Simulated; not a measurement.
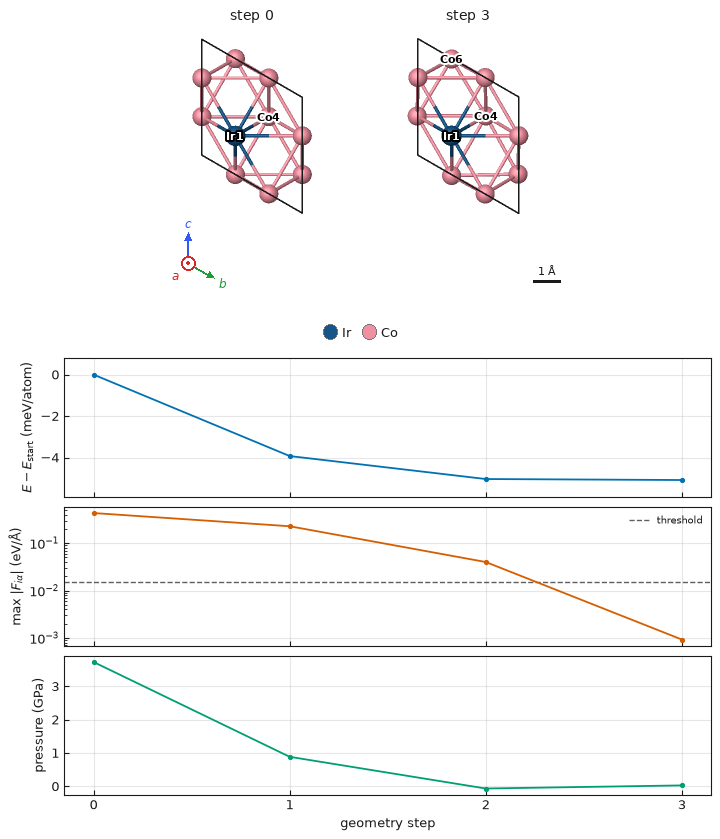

First and last geometry of a relaxation of crystalline Co5Ir (set up in P-62m), with the history of the run. The picture is a ball-and-stick view of the cell of the calculation, seen along the a axis.

Case: 1 of 6 Co sites taken by Ir, cell and atoms relaxed.

Method: DFT PBE, scalar-relativistic, plane waves, PAW. Settings: plane-wave cutoff 420 eV; k-point mesh 8 × 9 × 9; occupations gaussian; smearing width 0.1 eV; collinear spin; cell and atoms relaxed; force threshold 0.015 eV/Å; at most 60 steps.

Question: Read the history and describe the run.

Answer: The run was cut off at its time limit before it had confirmed the relaxation, so the last structure need not be the relaxed one. Over 3 geometry steps the energy falls by 5.1 meV per atom. The largest force component goes from 0.43 to 0.00093 eV/Å. The pressure goes from 3.73 to 0.03 GPa. The largest moves relative to the cell, 0.032 Å, are those of Co atoms. Ir stays in place. Cell: a 4.103 → 4.119 Å (+0.4 %), b = c 4.392 → 4.416 Å (+0.5 %). Volume +1.5 %. Some distances before and after: Co–Co 2.536 → 2.606 Å, Co–Ir 2.520 → 2.550 Å, Co–Co 2.536 → 2.522 Å, Co–Co 2.536 → 2.550 Å. The space group stays P-62m (No. 189).

Time and hardware: the PBE cell relaxation behind this (6 atoms in its input) was stopped at its time limit after 8.6 min of wall time on one thread of AMD EPYC 7R43 (Zen 3), with a peak memory of 0.69 GiB. The command was `dft run input.yaml --threads 1 --pin off --max-ram 2560MiB --backend cpu --events-out ev --progress --plain --runs-dir out`. The host was shared, so the time is rough. The program was a development build.
